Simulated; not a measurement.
## Electronic structure of BAs in real space

```
B As
1.0
     4.76788    0.00000    0.00000
     0.00000    0.00000   -4.76788
     0.00000    4.76788    0.00000
B As
4 4
Direct
  0.50000 0.50000 0.00000
  0.00000 0.50000 0.50000
  0.00000 0.00000 0.00000
  0.50000 0.00000 0.50000
  0.75000 0.75000 0.25000
  0.25000 0.75000 0.75000
  0.25000 0.25000 0.25000
  0.75000 0.25000 0.75000
```

Space group F-43m.

Method: DFT PBEsol, scalar-relativistic, plane waves, PAW.

The density is the valence pseudo-density of a PAW calculation; it isn't the true density close to the nuclei.

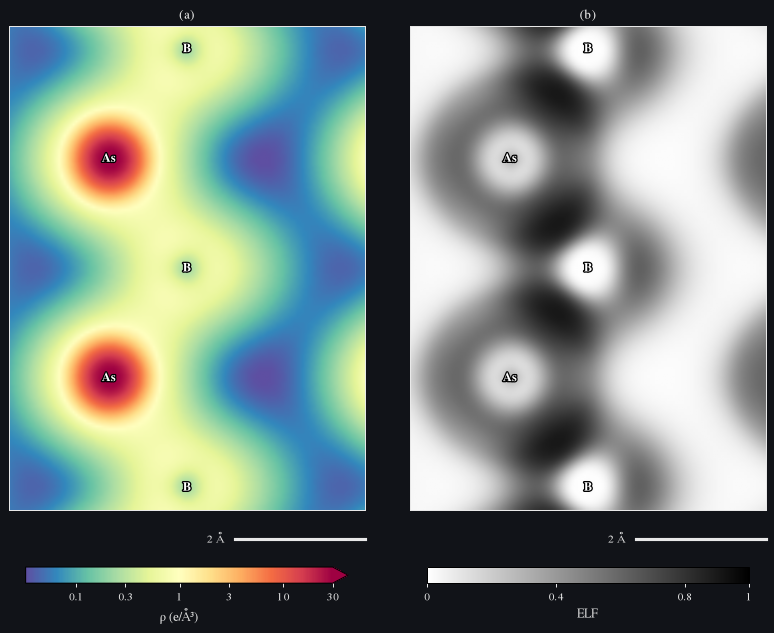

Figure 1. (a) valence electron density; (b) ELF on the (101) plane of the conventional cell.

Read the bonding off the picture.

Answer.
- The plane passes through B and As nuclei.
- B–As (2.06 Å): ρ at the midpoint is about 0.79 e/Å³; the ELF peaks at about 0.90 between the atoms (a shared electron pair).
- Between the atoms the lowest density in this plane is 0.03 e/Å³.

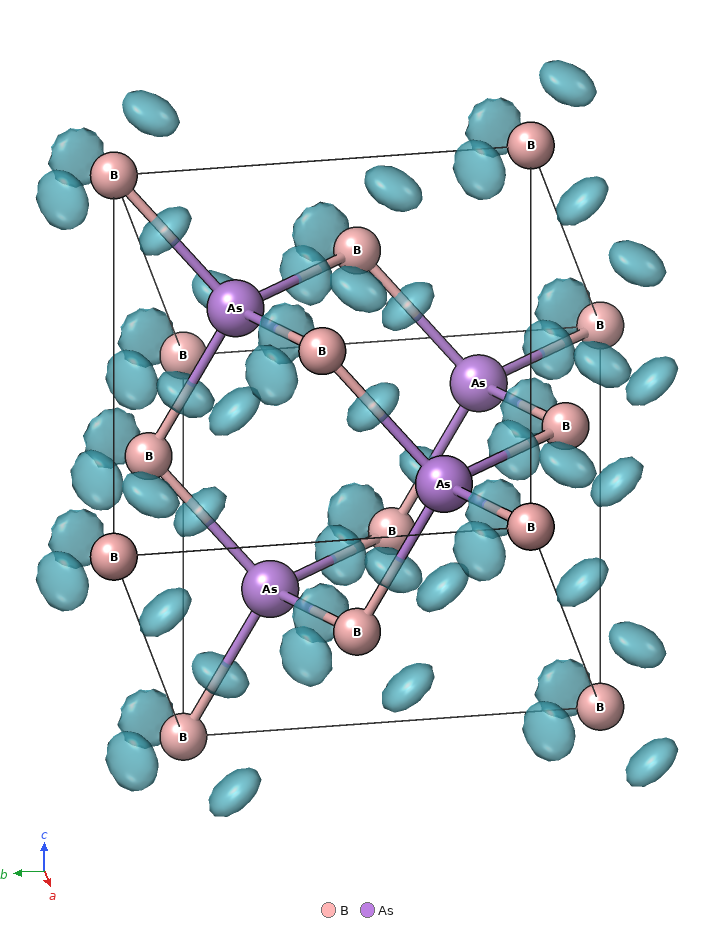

Figure 2. Isosurface of the ELF at 0.85 (cyan), seen at an oblique angle. Core shells and regions of very low density are left out. Sticks mark near contacts.

What do the ELF domains correspond to?

Answer. The surface consists of 16 regions between bonded As–B atoms (shared pairs), counted in one cell of 8 atoms. Regions shared between cells count once.

Metal or insulator at this level of theory?

Answer. It is gapped, with a Kohn–Sham gap of 1.1 eV on the k-point mesh, an upper bound to the gap of this method.

A run of the PBEsol single point behind this (2 atoms in its input) took 5.4 s of wall time on one thread of AMD EPYC 7R43 (Zen 3), with a peak memory of 0.35 GiB. The command was `dft run input.yaml --threads 1 --pin off --max-ram 2560MiB --backend cpu --events-out ev --progress --plain --runs-dir out`. The host was shared, so the time is rough. The program was a development build.
